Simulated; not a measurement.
```
CELL_PARAMETERS angstrom
0.00000 3.95200 3.95200
3.95200 0.00000 3.95200
3.95200 3.95200 0.00000
ATOMIC_POSITIONS crystal
Mg 0.98321 0.98372 0.98350
O 0.25783 0.25839 0.25814
Mg 0.98328 0.98379 0.54885
O 0.25789 0.25843 0.72493
Mg 0.98325 0.54915 0.98355
O 0.25787 0.72523 0.25818
Mg 0.99919 0.50025 0.50001
O 0.25708 0.74761 0.74736
Mg 0.54849 0.98381 0.98359
O 0.72457 0.25845 0.25822
Mg 0.49970 0.99973 0.50001
O 0.74707 0.25759 0.74738
Mg 0.49970 0.50025 0.99949
O 0.74705 0.74762 0.25737
Mg 0.49970 0.50025 0.50001
O 0.74708 0.74764 0.74740
Cu 0.12442 0.12515 0.12481
```

Computed without spin polarisation; PAW files of the earlier set (soft_1).

The calculation used DFT PBE-D3(BJ), scalar-relativistic, plane waves, PAW.

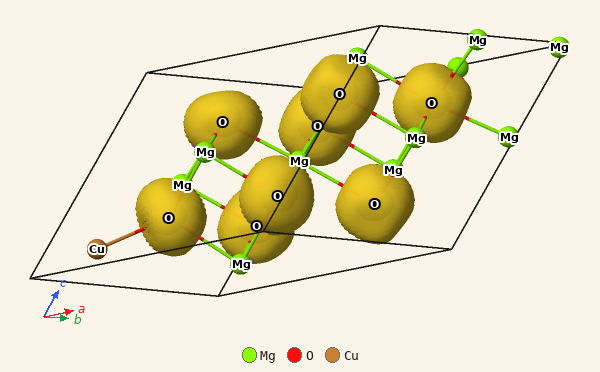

Mg8CuO8 (cell charge +1, with a compensating background) (cell with a defect). Isosurface of the ELF at 0.7 (yellow), seen at an oblique angle. Only the valence region is drawn (cores and ρ < 0.01 e/Å³ removed). Sticks mark near contacts.

In a PAW calculation such maps are meaningful between the atoms, not at the nuclei.

Q: Describe the localisation domains.

A: The ELF exceeds this value in eight regions wrapped around O (the valence shell of each), counted in one cell of 17 atoms. Regions shared between cells count once. Profiles from the grid: Cu–O (1.82 Å): the ELF peaks at about 0.75 in the valence shell of O, 0.6 Å from its nucleus, and is about 0.20 at the midpoint; no shared electron pair shows on this line. Mg–O (1.88 Å): the ELF peaks at about 0.80 in the valence shell of O, 0.6 Å from its nucleus, and is about 0.35 at the midpoint: an ionic contact with no shared pair.

Q: Metal or insulator at this level of theory?

A: It is gapped, with a Kohn–Sham gap of 4.4 eV on the k-point mesh (the band edges may lie off the mesh, which would make the gap smaller).

The PBE-D3(BJ) relaxation behind this (17 atoms in its input) needed 38 s on one thread of Arm Neoverse V1, with a peak memory of 0.43 GiB. The command was `dft run input.yaml --threads 1 --pin off --max-ram 3072MiB --backend cpu --events-out ev --progress --plain --runs-dir out`. The host was shared with other jobs. The program was a development build.
